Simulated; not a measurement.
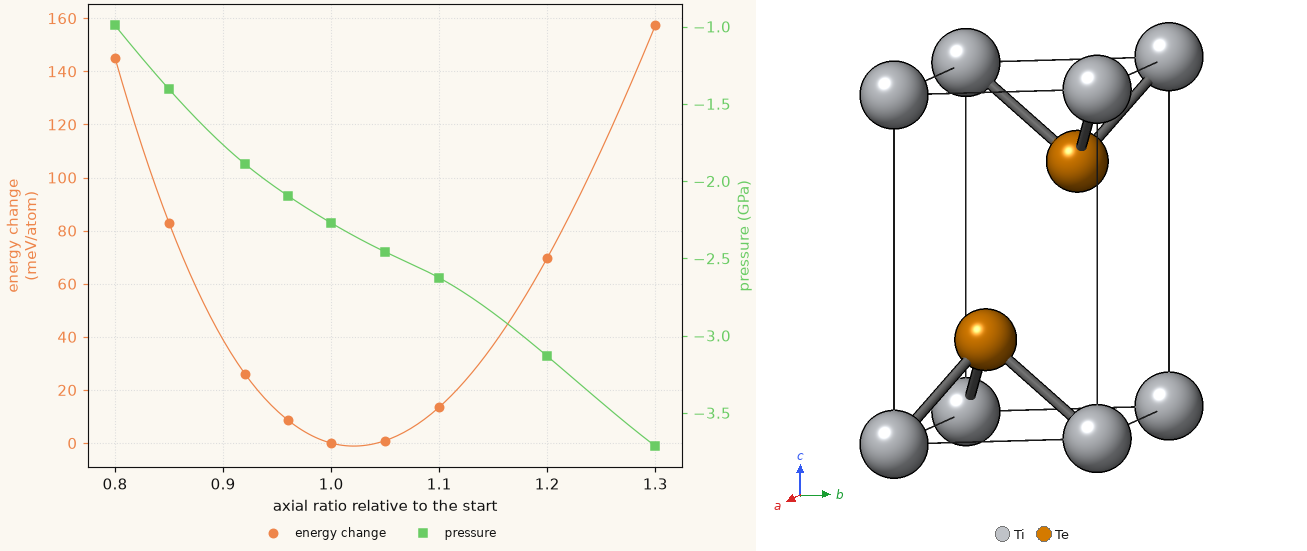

The picture above shows the energy change and pressure against relative axial ratio for TiTe₂, space group P-3m1 (No. 164). The cell is drawn beside the plot.

Starting cell:
```yaml
crystal:
  lattice:
    - [3.77700, 0.00000, 0.00000]
    - [-1.88850, 3.27098, 0.00000]
    - [0.00000, 0.00000, 6.49800]
  atoms:
    - { symbol: Ti, position: [0.00000, 0.00000, 0.00000] }
    - { symbol: Te, position: [0.66667, 0.33333, 0.26280] }
    - { symbol: Te, position: [0.33333, 0.66667, 0.73720] }
```

Method: deformation of a crystal at fixed volume, lengths along the axis scaled against those across it, fractional coordinates fixed, by plane-wave density functional theory with PAW datasets, free energies less that of the undisturbed cell, pressure positive in compression; scalar-relativistic. Level: PBEsol, no spin polarisation.

wave cutoff 420 eV; k mesh 18×18×8; occupations Gaussian; smearing width 0.15 eV; k shift (0, 0, 0) (mesh steps); start as given; path axial; axis direction (0, 0, 1) (Cartesian unit vector).

Where is the energy change lowest, and are there other minima?

Answer. The lowest computed point is at relative axial ratio 1.00 (0 meV/atom), in a single well.

What does the pressure do across the range?

Answer. It falls from −0.993 GPa at relative axial ratio 0.80 to −3.715 GPa at 1.30.

Limits of the calculation: reference crystal is not relaxed; the atomic fractions, and in a volume scan the shape, are frozen while scaling, which makes layered, chain and framework solids too stiff.

Run times: 9 of the runs behind this (PBEsol single point; inputs of 3 atoms) took 25 to 38 s of wall time each (median 28 s), on one thread of Arm Neoverse V1. Launch command: `dft run input.yaml --threads 1 --pin off --max-ram 2560MiB --backend cpu --events-out ev --progress --plain --runs-dir out`. The hosts were shared, and the program was a development build.
